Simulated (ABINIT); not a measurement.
# Run report: TlCl, band-structure run (part 2 of 4)

The same run, continued: TlCl (Pm-3m, 2 atoms in the cell); Kohn-Sham DFT of a periodic cell, TB-mBJ, HGH LDA, no spin polarisation (ABINIT 10.8.3); cutoff 1251.72 eV, 7×7×7 k-mesh, fermi-dirac of 0.05 eV. The structure derives from an entry of the Crystallography Open Database.

Geometry of the input (Å; fractional positions):
```
3.8340  0.0000  0.0000
0.0000  3.8340  0.0000
0.0000  0.0000  3.8340
Tl 0.0000  0.0000  0.0000
Cl 0.5000  0.5000  0.5000
```

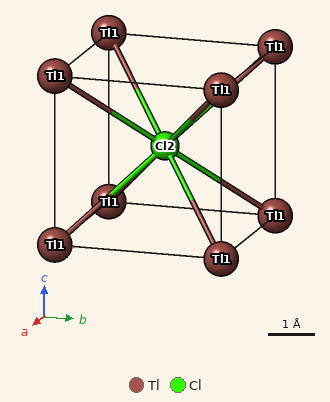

**Figure 1.** The input geometry (ball-and-stick view of the cell of the calculation, seen slightly off an axis; atoms are numbered from 1 in the order of the input). An atom can appear more than once, as a periodic image.

What the program printed, continued:
```
================================================================================
 Non-SCF case, kpt    1 (  0.00000  0.00000  0.00000), residuals and eigenvalues=
  5.99E-12  1.74E-12  3.78E-12  3.34E-12  2.01E-12  5.84E-12  7.12E-12  5.00E-12
  6.52E-12  4.24E-12  4.07E-12  7.50E-12  1.11E-11  8.62E-11  3.10E-11
 -4.6640E-01 -1.2131E-01 -1.9956E-02 -1.9956E-02 -1.9956E-02  3.3686E-01
  3.3686E-01  3.3686E-01  3.4311E-01  3.4311E-01  5.0217E-01  5.4831E-01
  5.4831E-01  5.4831E-01  6.6756E-01
 Non-SCF case, kpt    2 (  0.00000  0.06250  0.00000), residuals and eigenvalues=
  2.49E-12  1.91E-12  1.57E-12  5.88E-12  4.07E-12  2.98E-12  1.95E-12  2.71E-12
  7.14E-12  1.27E-12  6.68E-12  2.03E-11  6.45E-11  2.83E-11  6.42E-06
 -4.6610E-01 -1.2281E-01 -1.9506E-02 -1.9506E-02 -1.8655E-02  3.1275E-01
  3.3508E-01  3.3508E-01  3.4419E-01  3.6297E-01  5.1037E-01  5.4869E-01
  5.4869E-01  5.4872E-01  6.4692E-01
 Non-SCF case, kpt    3 (  0.00000  0.12500  0.00000), residuals and eigenvalues=
  5.18E-12  1.79E-12  1.13E-12  2.43E-12  7.53E-12  6.91E-12  4.33E-12  4.57E-12
  6.75E-12  3.70E-12  2.61E-12  5.87E-12  8.63E-12  3.56E-11  1.27E-09
 -4.6522E-01 -1.2701E-01 -1.8214E-02 -1.8214E-02 -1.4806E-02  2.8164E-01
  3.3003E-01  3.3003E-01  3.4738E-01  3.8480E-01  5.3062E-01  5.4989E-01
  5.5040E-01  5.5040E-01  6.1405E-01
 Non-SCF case, kpt    4 (  0.00000  0.18750  0.00000), residuals and eigenvalues=
  5.60E-12  1.44E-12  5.49E-12  4.42E-12  1.29E-12  4.53E-12  2.53E-12  5.25E-12
  1.61E-12  6.04E-12  4.26E-12  1.95E-12  6.98E-12  4.36E-12  5.08E-12
 -4.6389E-01 -1.3312E-01 -1.6244E-02 -1.6244E-02 -8.5535E-03  2.4868E-01
  3.2258E-01  3.2258E-01  3.5259E-01  4.0937E-01  5.5171E-01  5.5454E-01
  5.5454E-01  5.5474E-01  5.8179E-01
 Non-SCF case, kpt    5 (  0.00000  0.25000  0.00000), residuals and eigenvalues=
  8.93E-12  5.41E-12  3.54E-12  2.36E-12  1.80E-12  2.74E-12  9.78E-13  6.92E-12
  1.21E-12  4.62E-12  5.52E-12  1.04E-10  2.54E-11  4.88E-11  8.12E-11
 -4.6229E-01 -1.4010E-01 -1.3860E-02 -1.3860E-02 -1.3485E-04  2.1630E-01
  3.1396E-01  3.1396E-01  3.5960E-01  4.3806E-01  5.5209E-01  5.5396E-01
  5.6196E-01  5.6196E-01  5.7646E-01
 Non-SCF case, kpt    6 (  0.00000  0.31250  0.00000), residuals and eigenvalues=
  7.02E-12  5.86E-12  3.71E-12  2.83E-12  2.67E-12  6.06E-12  3.22E-12  1.36E-12
  1.50E-12  1.82E-12  9.61E-12  6.21E-10  6.83E-10  2.29E-09  2.06E-09
 -4.6065E-01 -1.4688E-01 -1.1405E-02 -1.1405E-02  9.9903E-03  1.8639E-01
  3.0550E-01  3.0550E-01  3.6794E-01  4.7059E-01  5.2587E-01  5.5631E-01
  5.7295E-01  5.7295E-01  5.9280E-01
 Non-SCF case, kpt    7 (  0.00000  0.37500  0.00000), residuals and eigenvalues=
  6.06E-12  3.41E-12  4.61E-12  3.55E-12  6.18E-12  2.50E-12  4.91E-12  2.03E-12
  2.44E-12  4.14E-12  5.59E-12  3.76E-09  3.73E-10  1.10E-09  9.92E-09
 -4.5923E-01 -1.5249E-01 -9.2643E-03 -9.2643E-03  2.0822E-02  1.6088E-01
  2.9846E-01  2.9846E-01  3.7668E-01  5.0427E-01  5.0559E-01  5.5842E-01
  5.8738E-01  5.8738E-01  6.0203E-01
 Non-SCF case, kpt    8 (  0.00000  0.43750  0.00000), residuals and eigenvalues=
  1.98E-12  7.48E-12  6.06E-12  1.83E-12  9.66E-12  2.75E-12  3.08E-12  4.79E-12
  5.73E-12  4.27E-12  6.60E-12  2.05E-10  5.39E-08  8.53E-09  1.16E-07
 -4.5826E-01 -1.5618E-01 -7.8025E-03 -7.8025E-03  3.0143E-02  1.4254E-01
  2.9381E-01  2.9381E-01  3.8398E-01  4.8924E-01  5.3995E-01  5.5988E-01
  6.0065E-01  6.0461E-01  6.0461E-01
 Non-SCF case, kpt    9 (  0.00000  0.50000  0.00000), residuals and eigenvalues=
  5.16E-12  3.95E-12  9.53E-12  6.54E-12  1.91E-12  4.16E-12  4.03E-12  9.80E-13
  6.91E-12  2.18E-12  5.34E-12  7.34E-12  1.75E-09  3.54E-08  3.01E-07
 -4.5791E-01 -1.5747E-01 -7.2833E-03 -7.2833E-03  3.4091E-02  1.3556E-01
  2.9218E-01  2.9218E-01  3.8698E-01  4.8365E-01  5.6040E-01  5.6078E-01
  5.9197E-01  6.1850E-01  6.1850E-01
 Non-SCF case, kpt   10 (  0.06250  0.50000  0.00000), residuals and eigenvalues=
  3.53E-12  2.14E-12  3.92E-12  6.40E-12  2.41E-12  1.80E-12  9.55E-12  4.25E-12
  1.87E-12  5.66E-12  6.31E-12  6.95E-12  3.63E-09  6.37E-07  4.04E-06
 -4.5766E-01 -1.5613E-01 -1.0643E-02 -7.1484E-03  3.1846E-02  1.3962E-01
  2.8766E-01  2.9379E-01  3.8902E-01  4.9124E-01  5.5080E-01  5.5479E-01
  5.8577E-01  6.1054E-01  6.2437E-01
 Non-SCF case, kpt   11 (  0.12500  0.50000  0.00000), residuals and eigenvalues=
  4.31E-12  1.27E-12  8.01E-12  7.57E-12  2.98E-12  3.13E-12  5.92E-12  3.11E-12
  2.90E-12  3.51E-12  3.26E-12  8.97E-12  3.72E-10  9.03E-08  1.40E-05
 -4.5695E-01 -1.5214E-01 -1.9420E-02 -6.7659E-03  2.5161E-02  1.5055E-01
  2.7665E-01  2.9854E-01  3.9431E-01  5.0878E-01  5.3165E-01  5.4403E-01
  5.6761E-01  5.9039E-01  6.1853E-01
 Non-SCF case, kpt   12 (  0.18750  0.50000  0.00000), residuals and eigenvalues=
  5.56E-12  4.87E-12  8.50E-12  3.93E-12  2.09E-12  5.73E-12  4.52E-12  6.44E-12
  9.13E-12  4.20E-12  2.87E-12  3.09E-11  9.62E-12  5.06E-10  7.70E-06
 -4.5586E-01 -1.4552E-01 -3.0948E-02 -6.1888E-03  1.4263E-02  1.6576E-01
  2.6377E-01  3.0627E-01  3.9999E-01  5.1183E-01  5.1184E-01  5.4934E-01
  5.5314E-01  5.6431E-01  6.1969E-01
 Non-SCF case, kpt   13 (  0.25000  0.50000  0.00000), residuals and eigenvalues=
  7.36E-12  4.55E-12  2.24E-12  1.82E-12  2.27E-12  1.42E-12  1.53E-12  3.83E-12
  4.99E-12  1.53E-12  5.77E-12  3.15E-12  2.07E-12  2.64E-11  2.38E-07
 -4.5456E-01 -1.3632E-01 -4.2864E-02 -5.5023E-03 -2.9666E-04  1.8299E-01
  2.5220E-01  3.1663E-01  4.0110E-01  4.9423E-01  4.9832E-01  5.3649E-01
  5.4201E-01  5.8159E-01  6.2369E-01
 Non-SCF case, kpt   14 (  0.31250  0.50000  0.00000), residuals and eigenvalues=
  2.71E-12  4.40E-12  6.26E-12  9.25E-12  5.04E-12  3.45E-12  9.80E-13  9.01E-12
  2.53E-12  1.37E-12  5.07E-12  5.23E-12  1.63E-12  1.18E-11  3.90E-09
 -4.5324E-01 -1.2467E-01 -5.3516E-02 -1.7596E-02 -4.8086E-03  2.0047E-01
  2.4330E-01  3.2897E-01  3.9423E-01  4.7988E-01  4.8456E-01  5.0948E-01
  5.5076E-01  6.0949E-01  6.2875E-01
 Non-SCF case, kpt   15 (  0.37500  0.50000  0.00000), residuals and eigenvalues=
  6.56E-12  1.59E-12  2.90E-12  1.81E-12  8.43E-12  2.49E-12  4.81E-12  8.70E-12
  2.84E-12  6.01E-12  3.83E-12  9.52E-12  3.59E-09  2.96E-08  7.27E-06
 -4.5211E-01 -1.1076E-01 -6.1816E-02 -3.6452E-02 -4.2152E-03  2.1639E-01
  2.3728E-01  3.4201E-01  3.8219E-01  4.6933E-01  4.7370E-01  4.8551E-01
  5.7362E-01  6.3122E-01  6.3374E-01
 Non-SCF case, kpt   16 (  0.43750  0.50000  0.00000), residuals and eigenvalues=
  2.55E-12  2.89E-12  1.96E-12  5.51E-12  4.31E-12  9.31E-13  4.00E-12  3.28E-12
  3.35E-12  3.68E-12  7.71E-12  7.13E-12  1.48E-08  7.74E-07  9.05E-06
 -4.5134E-01 -9.5143E-02 -6.7062E-02 -5.5436E-02 -3.8158E-03  2.2825E-01
  2.3388E-01  3.5314E-01  3.7111E-01  4.6289E-01  4.6684E-01  4.6768E-01
  6.0512E-01  6.3800E-01  6.4526E-01
 Non-SCF case, kpt   17 (  0.50000  0.50000  0.00000), residuals and eigenvalues=
  3.26E-12  2.96E-12  5.91E-12  2.62E-12  2.05E-12  2.22E-12  3.56E-12  5.87E-12
  4.43E-12  3.69E-12  5.36E-12  3.20E-12  1.61E-06  7.53E-10  2.72E-06
 -4.5106E-01 -8.2918E-02 -6.8854E-02 -6.8854E-02 -3.6741E-03  2.3279E-01
  2.3279E-01  3.5784E-01  3.6659E-01  4.6072E-01  4.6072E-01  4.6450E-01
  6.2838E-01  6.5031E-01  6.5040E-01
 Non-SCF case, kpt   18 (  0.45455  0.45455  0.00000), residuals and eigenvalues=
  1.74E-12  4.71E-12  2.11E-12  2.06E-12  1.97E-12  2.41E-12  1.35E-12  8.86E-12
  4.94E-12  6.74E-12  3.57E-12  2.20E-12  4.33E-08  2.51E-07  1.68E-04
 -4.5136E-01 -9.5245E-02 -6.7968E-02 -5.4265E-02 -3.8292E-03  2.2836E-01
  2.3364E-01  3.5297E-01  3.7134E-01  4.6182E-01  4.6691E-01  4.6917E-01
  6.1045E-01  6.1878E-01  6.6870E-01
 Non-SCF case, kpt   19 (  0.40909  0.40909  0.00000), residuals and eigenvalues=
  3.15E-12  9.19E-12  5.44E-12  1.99E-12  2.48E-12  7.86E-12  3.55E-12  2.48E-12
  3.04E-12  3.30E-12  9.74E-12  5.78E-12  5.91E-10  7.06E-11  8.11E-05
 -4.5221E-01 -1.0981E-01 -6.5361E-02 -3.3355E-02 -4.3258E-03  2.1776E-01
  2.3619E-01  3.4225E-01  3.8280E-01  4.6511E-01  4.7306E-01  4.9051E-01
  5.8491E-01  5.9046E-01  6.8728E-01
 Non-SCF case, kpt   20 (  0.36364  0.36364  0.00000), residuals and eigenvalues=
  2.01E-12  3.34E-12  9.07E-12  2.00E-12  2.98E-12  3.08E-12  8.83E-13  8.52E-12
  2.96E-12  9.22E-12  4.31E-12  6.97E-12  5.08E-12  1.46E-12  1.31E-04
 -4.5358E-01 -1.2141E-01 -6.1186E-02 -1.2771E-02 -5.2480E-03  2.0636E-01
  2.4041E-01  3.3117E-01  3.9573E-01  4.7055E-01  4.7842E-01  5.1875E-01
  5.5855E-01  5.7410E-01  6.7685E-01
 Non-SCF case, kpt   21 (  0.31818  0.31818  0.00000), residuals and eigenvalues=
  3.01E-12  1.76E-12  1.59E-12  2.17E-12  3.26E-12  4.72E-12  7.26E-12  8.24E-13
  1.89E-12  1.97E-12  2.27E-12  8.83E-12  4.88E-12  2.12E-12  3.68E-05
 -4.5536E-01 -1.2958E-01 -5.5702E-02 -6.6770E-03  4.3678E-03  1.9933E-01
  2.4628E-01  3.2265E-01  4.0520E-01  4.7772E-01  4.7806E-01  5.3129E-01
  5.4968E-01  5.7722E-01  6.6621E-01
 Non-SCF case, kpt   22 (  0.27273  0.27273  0.00000), residuals and eigenvalues=
  3.69E-12  1.70E-12  2.87E-12  3.72E-12  7.93E-12  2.97E-12  8.57E-12  8.68E-12
  8.50E-12  8.98E-12  4.67E-12  2.39E-12  7.65E-11  1.14E-10  5.91E-05
 -4.5744E-01 -1.3429E-01 -4.9270E-02 -8.6289E-03  1.4614E-02  2.0119E-01
  2.5379E-01  3.1784E-01  4.0599E-01  4.7713E-01  4.8751E-01  5.0290E-01
  5.7865E-01  5.9452E-01  6.6136E-01
 Non-SCF case, kpt   23 (  0.22727  0.22727  0.00000), residuals and eigenvalues=
  7.28E-12  2.17E-12  4.23E-12  1.23E-12  4.67E-12  7.40E-12  8.32E-12  4.54E-12
  4.11E-12  5.28E-12  3.73E-12  1.37E-11  1.73E-07  1.44E-07  5.54E-05
 -4.5963E-01 -1.3576E-01 -4.2350E-02 -1.1005E-02  1.6107E-02  2.1414E-01
  2.6299E-01  3.1693E-01  3.9694E-01  4.7362E-01  4.8477E-01  4.9864E-01
  5.9663E-01  6.0935E-01  6.5681E-01
 Non-SCF case, kpt   24 (  0.18182  0.18182  0.00000), residuals and eigenvalues=
  2.86E-12  3.57E-12  6.80E-12  4.06E-12  4.82E-12  4.01E-12  4.72E-12  1.29E-12
  4.53E-12  4.21E-12  7.24E-12  2.88E-12  3.01E-08  8.12E-08  1.84E-05
 -4.6177E-01 -1.3443E-01 -3.5484E-02 -1.3583E-02  1.0335E-02  2.3666E-01
  2.7399E-01  3.1948E-01  3.8364E-01  4.4415E-01  4.9823E-01  5.1103E-01
  5.9469E-01  6.1323E-01  6.3389E-01
 Non-SCF case, kpt   25 (  0.13636  0.13636  0.00000), residuals and eigenvalues=
  4.49E-12  6.29E-12  3.96E-12  3.02E-12  3.20E-12  7.45E-12  1.50E-12  1.27E-12
  5.10E-12  1.77E-12  6.77E-12  2.90E-12  5.16E-10  3.03E-10  5.51E-07
 -4.6366E-01 -1.3102E-01 -2.9268E-02 -1.6064E-02  7.0976E-04  2.6498E-01
  2.8695E-01  3.2444E-01  3.7069E-01  4.1538E-01  5.1210E-01  5.2390E-01
  5.8018E-01  5.9110E-01  6.2186E-01
 Non-SCF case, kpt   26 (  0.09091  0.09091  0.00000), residuals and eigenvalues=
  6.39E-12  2.10E-12  4.32E-12  2.29E-12  5.14E-12  3.13E-12  1.36E-12  6.25E-12
  2.46E-12  5.88E-12  4.33E-12  7.13E-12  4.65E-11  2.58E-11  2.65E-06
 -4.6513E-01 -1.2664E-01 -2.4292E-02 -1.8122E-02 -9.3903E-03  2.9485E-01
  3.0209E-01  3.3027E-01  3.5990E-01  3.8811E-01  5.1900E-01  5.3590E-01
  5.6076E-01  5.6419E-01  6.3270E-01
 Non-SCF case, kpt   27 (  0.04545  0.04545  0.00000), residuals and eigenvalues=
  7.22E-12  4.66E-12  3.03E-12  3.72E-12  2.24E-12  2.70E-12  1.73E-12  9.24E-12
  1.61E-12  2.40E-12  4.35E-12  7.13E-11  1.29E-10  1.19E-10  6.59E-05
 -4.6608E-01 -1.2284E-01 -2.1071E-02 -1.9481E-02 -1.7063E-02  3.1958E-01
  3.2128E-01  3.3502E-01  3.5103E-01  3.6300E-01  5.1005E-01  5.4489E-01
  5.4923E-01  5.5255E-01  6.5230E-01
 Non-SCF case, kpt   28 (  0.00000  0.00000  0.00000), residuals and eigenvalues=
  5.99E-12  1.74E-12  3.78E-12  3.34E-12  2.01E-12  5.84E-12  7.12E-12  5.00E-12
  6.52E-12  4.24E-12  4.07E-12  7.50E-12  1.11E-11  8.62E-11  3.10E-11
 -4.6640E-01 -1.2131E-01 -1.9956E-02 -1.9956E-02 -1.9956E-02  3.3686E-01
  3.3686E-01  3.3686E-01  3.4311E-01  3.4311E-01  5.0217E-01  5.4831E-01
  5.4831E-01  5.4831E-01  6.6756E-01
 Non-SCF case, kpt   29 (  0.03571  0.03571  0.03571), residuals and eigenvalues=
  3.39E-12  1.38E-12  4.52E-12  4.64E-12  3.78E-12  2.33E-12  1.83E-12  3.05E-12
  1.72E-12  1.62E-12  9.80E-12  3.85E-11  1.17E-10  4.96E-10  2.46E-09
 -4.6610E-01 -1.2272E-01 -2.0497E-02 -2.0497E-02 -1.6803E-02  3.2341E-01
  3.2341E-01  3.2781E-01  3.5790E-01  3.5790E-01  5.0947E-01  5.4628E-01
  5.4628E-01  5.5396E-01  6.5815E-01
 Non-SCF case, kpt   30 (  0.07143  0.07143  0.07143), residuals and eigenvalues=
  9.74E-12  7.27E-12  2.30E-12  4.67E-12  4.52E-12  8.56E-12  1.45E-12  2.25E-12
  2.20E-12  2.03E-12  2.61E-12  6.98E-12  2.56E-11  2.49E-09  8.95E-12
 -4.6522E-01 -1.2613E-01 -2.2055E-02 -2.2055E-02 -8.5064E-03  3.0679E-01
  3.0844E-01  3.0844E-01  3.7635E-01  3.7635E-01  5.2187E-01  5.4101E-01
  5.4101E-01  5.7410E-01  6.4568E-01
 Non-SCF case, kpt   31 (  0.10714  0.10714  0.10714), residuals and eigenvalues=
  7.11E-12  2.06E-12  2.62E-12  5.79E-12  3.49E-12  2.46E-12  6.89E-12  1.38E-12
  1.33E-12  2.25E-12  4.18E-12  5.82E-12  1.96E-11  3.12E-07  1.38E-11
 -4.6382E-01 -1.2985E-01 -2.4440E-02 -2.4440E-02  2.2084E-03  2.8329E-01
  2.9399E-01  2.9399E-01  3.9484E-01  3.9484E-01  5.3066E-01  5.3541E-01
  5.3541E-01  6.0655E-01  6.3926E-01
 Non-SCF case, kpt   32 (  0.14286  0.14286  0.14286), residuals and eigenvalues=
  8.13E-12  2.95E-12  1.76E-12  2.98E-12  2.47E-12  8.46E-12  4.03E-12  4.42E-12
  1.25E-12  9.51E-12  9.09E-12  7.71E-11  8.14E-11  1.43E-05  1.79E-08
 -4.6199E-01 -1.3240E-01 -2.7375E-02 -2.7375E-02  1.2097E-02  2.6354E-01
  2.7939E-01  2.7939E-01  4.1168E-01  4.1168E-01  5.3400E-01  5.3400E-01
  5.3676E-01  6.3189E-01  6.3897E-01
 Non-SCF case, kpt   33 (  0.17857  0.17857  0.17857), residuals and eigenvalues=
  2.39E-12  1.48E-12  3.93E-12  2.11E-12  3.51E-12  4.38E-12  5.18E-12  5.46E-12
  1.58E-12  2.85E-12  6.16E-12  5.39E-12  4.31E-12  3.53E-09  2.18E-11
 -4.5985E-01 -1.3280E-01 -3.0536E-02 -3.0536E-02  1.8027E-02  2.5120E-01
  2.6398E-01  2.6398E-01  4.2543E-01  4.2543E-01  5.3795E-01  5.4057E-01
  5.4057E-01  6.1217E-01  6.4357E-01
 Non-SCF case, kpt   34 (  0.21429  0.21429  0.21429), residuals and eigenvalues=
  3.04E-12  8.18E-12  1.84E-12  5.59E-12  4.93E-12  1.94E-12  5.37E-12  5.76E-12
  2.95E-12  4.47E-12  6.36E-12  7.49E-12  2.69E-11  1.93E-09  4.07E-10
 -4.5756E-01 -1.3043E-01 -3.3602E-02 -3.3602E-02  1.7988E-02  2.4740E-01
  2.4750E-01  2.4750E-01  4.3643E-01  4.3643E-01  5.2295E-01  5.5552E-01
  5.5552E-01  5.9349E-01  6.5227E-01
 Non-SCF case, kpt   35 (  0.25000  0.25000  0.25000), residuals and eigenvalues=
  6.90E-12  6.29E-12  2.74E-12  8.85E-12  2.80E-12  1.52E-12  2.01E-12  1.91E-12
  2.32E-12  8.38E-12  6.78E-12  4.59E-12  1.56E-10  6.30E-10  7.63E-10
 -4.5527E-01 -1.2497E-01 -3.6299E-02 -3.6299E-02  1.2163E-02  2.3020E-01
  2.3020E-01  2.4951E-01  4.4672E-01  4.4672E-01  4.9262E-01  5.7582E-01
  5.7582E-01  5.9595E-01  6.6490E-01
 Non-SCF case, kpt   36 (  0.28571  0.28571  0.28571), residuals and eigenvalues=
  5.09E-12  4.87E-12  3.08E-12  6.03E-12  1.73E-12  1.97E-12  4.61E-12  7.20E-12
  4.93E-12  8.82E-12  8.02E-12  6.23E-09  3.98E-08  4.01E-08  1.86E-07
 -4.5313E-01 -1.1631E-01 -3.8429E-02 -3.8429E-02  2.5361E-03  2.1273E-01
  2.1273E-01  2.5108E-01  4.5805E-01  4.5805E-01  4.6589E-01  5.9729E-01
  5.9729E-01  6.0740E-01  6.8104E-01
 Non-SCF case, kpt   37 (  0.32143  0.32143  0.32143), residuals and eigenvalues=
  5.03E-12  1.72E-12  1.57E-12  4.16E-12  8.54E-12  3.58E-12  9.19E-12  3.85E-12
  9.20E-12  3.36E-12  2.84E-12  3.13E-10  7.60E-09  3.39E-09  2.62E-08
 -4.5125E-01 -1.0458E-01 -3.9892E-02 -3.9892E-02 -8.5444E-03  1.9595E-01
  1.9595E-01  2.4429E-01  4.5403E-01  4.7111E-01  4.7111E-01  6.1638E-01
  6.1638E-01  6.2216E-01  6.9517E-01
```

Timing: the TB-mBJ band structure behind this (2 atoms in its input) took 76 s of wall time on 4 MPI ranks of Arm Neoverse V2. Command: `mpirun --bind-to none -np 4 abinit run.abi > log 2>&1`. The host was shared, so the time is rough.
